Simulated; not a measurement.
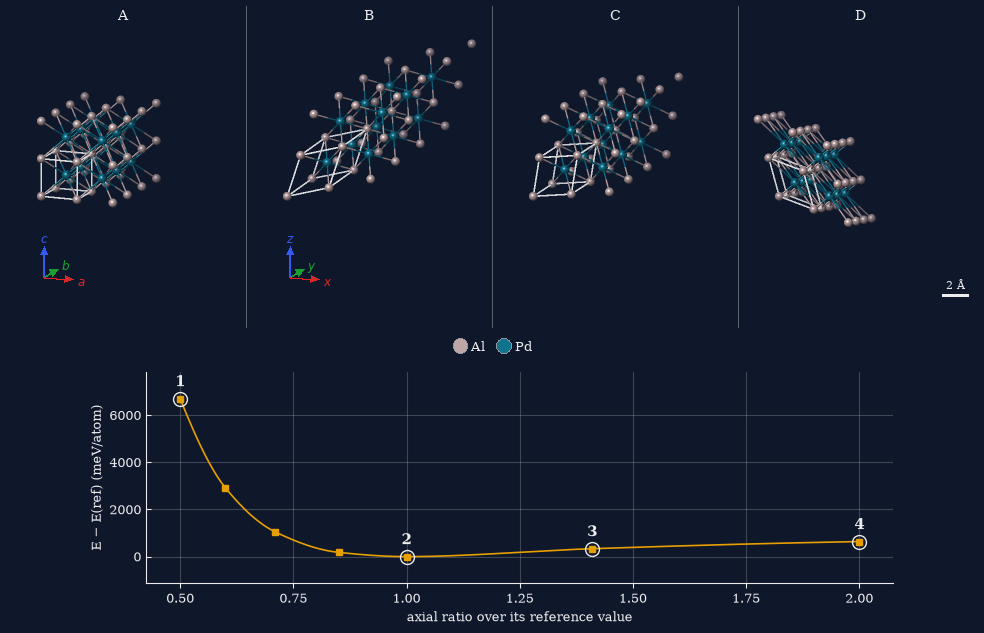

A scan of crystalline AlPd (Pm-3m): the ratio of the cell's length along [111] to its lengths across, counted as 1 for the reference, is changed at fixed volume (a trigonal path), with the atoms kept at their fractional coordinates. x, y and z are the Cartesian axes of the input. The frames are shuffled; the numbered points of the plot belong to them. Style: ball-and-stick. Shown: the cell of the calculation, repeated 2 × 3 × 2 with one cell outlined, slightly off an axis.

Theory: DFT PBE, scalar-relativistic, plane waves, PAW. Settings: plane-wave cutoff 420 eV; k-point mesh 18 × 18 × 18; occupations gaussian; smearing width 0.15 eV; no spin polarisation. Energies (free energies at the smearing named) are counted from the cell as listed in its source, which wasn't relaxed.

Q: Match the frames to the points.

A: Point 1 is frame D (the relative ratio 0.50, 6704 meV/atom); 2 is frame A (the relative ratio 1.00, 0 meV/atom); 3 is frame C (the relative ratio 1.41, 336 meV/atom); 4 is frame B (the relative ratio 2.00, 638 meV/atom). The lowest computed point lies at the relative ratio 1.00 (0 meV/atom). The unrelaxed reference is under a pressure of 4.1 GPa. The distortion takes the space group from Pm-3m to R-3m, except for Fm-3m at 2.00. At the relative ratio 2.00 the cell of the drawing goes a 3.051 → 3.424 Å, b 3.051 → 3.424 Å, c 3.051 → 3.424 Å, α 90.0° → 60.0°, β 90.0° → 60.0°, γ 90.0° → 60.0°.

Time and hardware: 7 of the runs behind this (PBE single point; inputs of 2 atoms) took 1.8 to 6 s of wall time each (median 5.1 s), on one thread (processor not recorded). The program was a development build.
